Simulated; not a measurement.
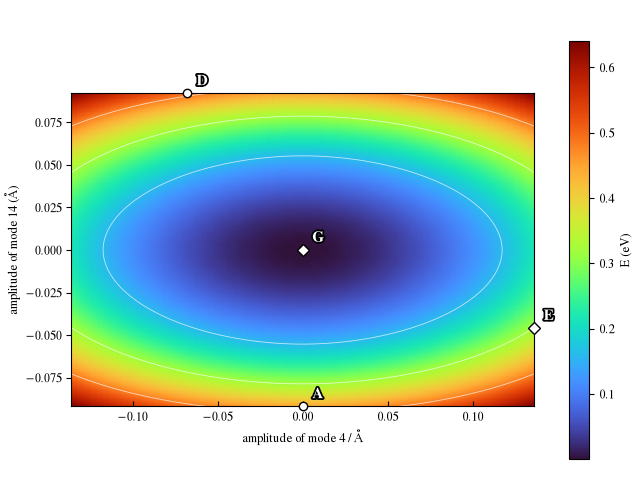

PtSe2 (P-3m1, No. 164; 6 atoms in the cell). The energy is mapped over two normal modes frozen in (zone-centre modes of the 6-atom cell of this scan, which folds in the wave vector (0, 1/2, 0) of the primitive cell). The first coordinate is: amplitude of mode 4 (112 cm⁻¹), largest displacement; the second: amplitude of mode 14 (225 cm⁻¹), largest displacement. Nothing is relaxed (the cell and all other modes fixed). The scan uses a 5 × 5 grid; 9 points were computed and 16 follow by symmetry. Points are written as (first, second). Energies are in eV per cell, from the lowest grid point. Method: DFT LDA+D3(BJ), scalar-relativistic, plane waves, PAW. Settings: cutoff 420 eV, k-mesh 10×10×6 in the order of the run's cell vectors, gaussian smearing 0.15 eV, no spin polarisation.

In the figure: a smooth colour map with a few white contour lines, lettered points. Between grid points the surface is interpolated.

Is E the lowest point of the computed grid?

Answer. No. E lies 0.32 eV above the lowest grid point, which is at (0.000 Å, 0.000 Å).

Rank the lettered points by energy, lowest first.

Answer. G (0.00 eV), E (0.32 eV), A (0.44 eV), D (0.50 eV).

PAW datasets: the set soft_1.

Cost: the run behind this (6 atoms in its input) needed 17 min on 2 threads of Arm Neoverse N1. Launch command: `dft run input.yaml --threads 2 --pin off --max-ram 4096MiB --backend cpu --events-out ev --progress --plain --runs-dir out`. The host was shared with other jobs. The program was a development build.
